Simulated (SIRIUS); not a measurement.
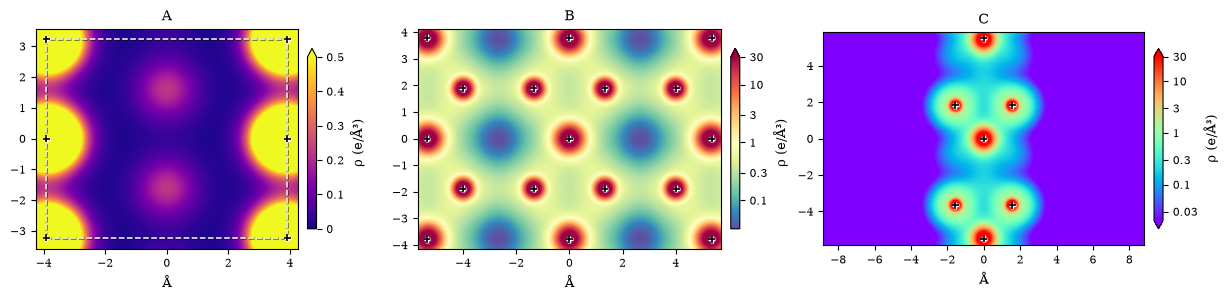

The total electron density of 3 systems, each on a plane through atoms (crosses mark nuclei in the plane).

Level of theory: Kohn-Sham DFT of a periodic cell, PBE, all-electron FP-LAPW in SIRIUS 7.12.0.

System 1: CoSi$_{2}$, the (011) plane of the conventional cell. Space group Fm-3m; spin-polarised.

System 2: I, the (110) plane of the conventional cell. Space group Fmmm; a cell that goes back to a database of computed crystals (as listed there, or changed since), not necessarily the ambient phase.

```
CELL_PARAMETERS angstrom
4.38449 0.00000 0.00000
0.00000 4.73120 0.00000
0.00000 0.00000 7.81968
ATOMIC_POSITIONS crystal
I 0.00000 0.00000 0.00000
I 0.50000 0.50000 0.00000
I 0.50000 0.00000 0.50000
I 0.00000 0.50000 0.50000
```

System 3: WS$_{2}$, the (110) plane of the conventional cell. Space group P-6m2; a cell that goes back to a database of computed crystals (as listed there, or changed since), not necessarily the ambient phase.

```cif
data_structure
_symmetry_space_group_name_H-M 'P 1'
_symmetry_Int_Tables_number 1
_cell_length_a 3.1835
_cell_length_b 3.1835
_cell_length_c 16.9506
_cell_angle_alpha 90.000
_cell_angle_beta 90.000
_cell_angle_gamma 120.000
_cell_volume 148.77
loop_
_atom_site_label
_atom_site_type_symbol
_atom_site_fract_x
_atom_site_fract_y
_atom_site_fract_z
_atom_site_occupancy
W1 W 0.00000 0.00000 0.00000 1
S1 S 0.33333 0.66667 0.09200 1
S2 S 0.33333 0.66667 0.90800 1
```

> Match each panel to its system.

Panel A is system 2, I: the plane holds I. I–I (3.23 Å): the density is about 0.22 e/Å³ at the midpoint. Panel B is system 1, CoSi$_{2}$: the plane holds Co and Si. Co–Si (2.32 Å): ρ is about 0.49 e/Å³ halfway. Panel C is system 3, WS$_{2}$: the plane holds W and S. W–S (2.41 Å): ρ at the midpoint is about 0.63 e/Å³.

Wall times: PBE band structure (2 runs), 50 s to 2.5 min each on one thread of Arm Neoverse V1; PBE single point (3 atoms), 9.1 min on 2 threads of Intel Xeon at 2.7 GHz. This isn't a like-for-like benchmark. The hosts were shared with other jobs, which can slow a run.
